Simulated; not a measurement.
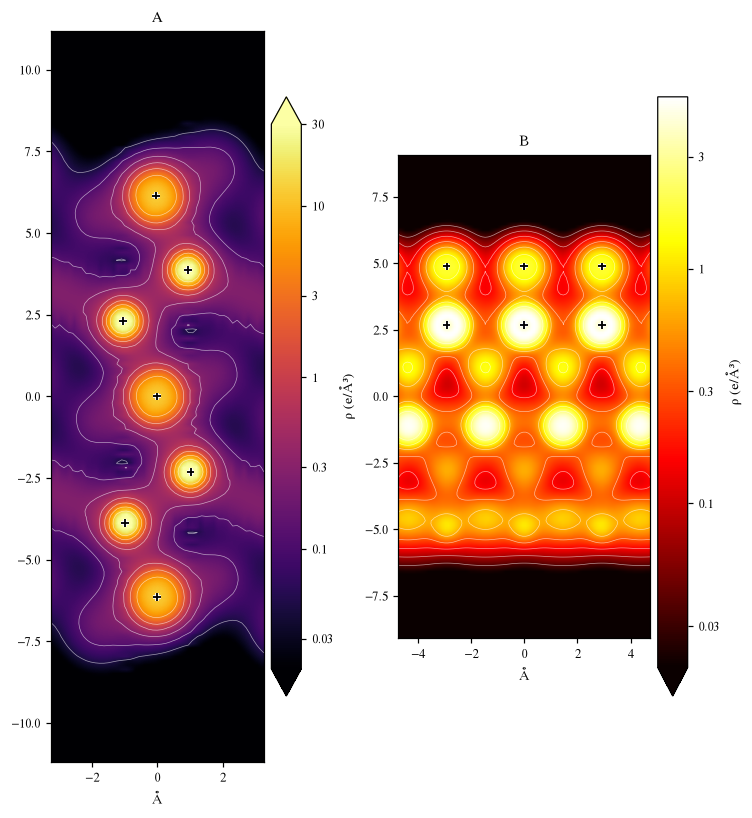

The valence electron density of 2 systems, each on a plane through atoms (crosses mark nuclei in the plane).

These are results of an electronic-structure code, DFT PBE, scalar-relativistic, plane waves, PAW, not measurements.

System 1: Ge₂Pt (slab), the (100) plane of the calculation cell, a cut from vacuum to vacuum. 

System 2: WC (slab), the (010) plane of the calculation cell, a cut from vacuum to vacuum. Not relaxed (largest force component 1.8 eV/Å).

Match each panel to its system.

Panel A is system 1, Ge₂Pt: the plane holds Pt and Ge. Ge–Pt (2.47 Å): ρ is about 0.57 e/Å³ halfway. Panel B is system 2, WC: the plane holds W and C. W–C (2.21 Å): ρ at the midpoint is about 0.65 e/Å³.

Time and hardware: of two timed runs behind this, the shorter took 1.8 min of wall time and the longer 2.6 min, on 2 to 8 threads of Arm Neoverse V1 or Arm Neoverse V2. Shared hosts; development build.
